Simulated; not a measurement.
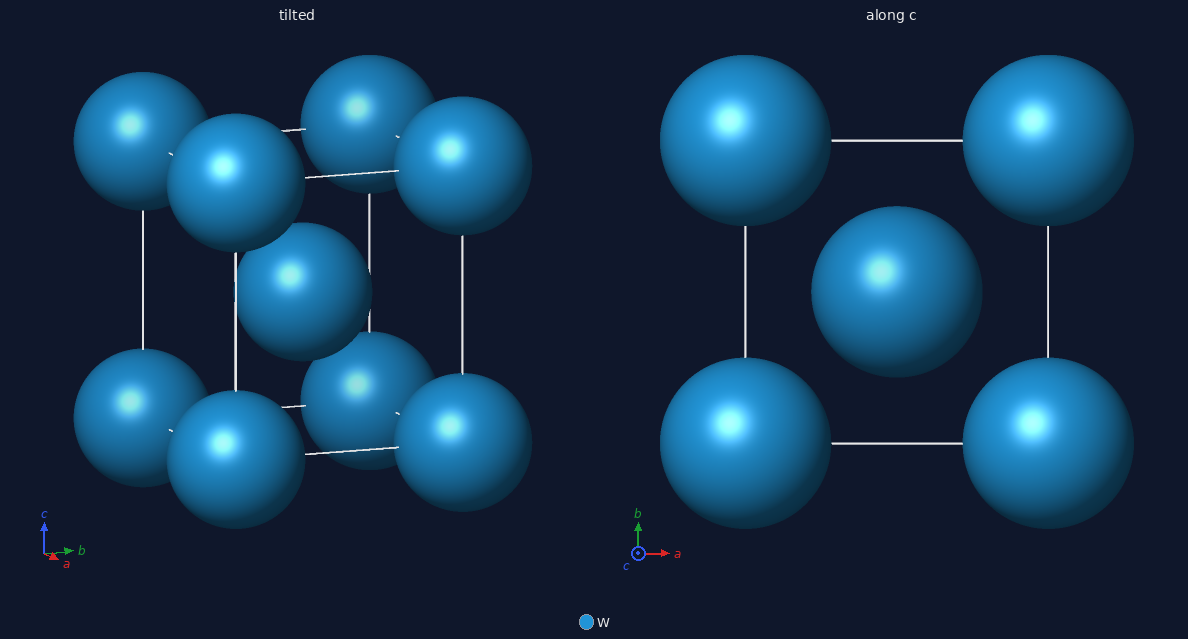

Spheres-only drawing of the structure, looking slightly off an axis and along the c axis. Thin lines show the conventional unit cell, with boundary atoms drawn in all their periodic places.

Question: Count the atoms in the cell.

Answer: 2 (tungsten), counting shared atoms by their share.

Question: To which lattice type does it belong?

Answer: Body-centred tetragonal.

Question: What is the Hermann-Mauguin symbol of the space group?

Answer: I4/mmm (No. 139), with W on 2a.

The structure was taken from a structure based on an entry of the Crystallography Open Database. It was relaxed with the program, DFT PBEsol, scalar-relativistic, plane waves, PAW under a constraint or pressure on the cell, so some stress remains.

At this level of theory the run's own cell isn't at rest (compressed, at 25 GPa), so its distances can differ from those at equilibrium, the more so the softer the solid.

Time and hardware: the PBEsol cell relaxation behind this took 17 s (wall time) on 2 threads of Intel Xeon Platinum 8488C (Sapphire Rapids), with a peak memory of 0.51 GiB. The host was shared, so the time is rough. The program was a development build.
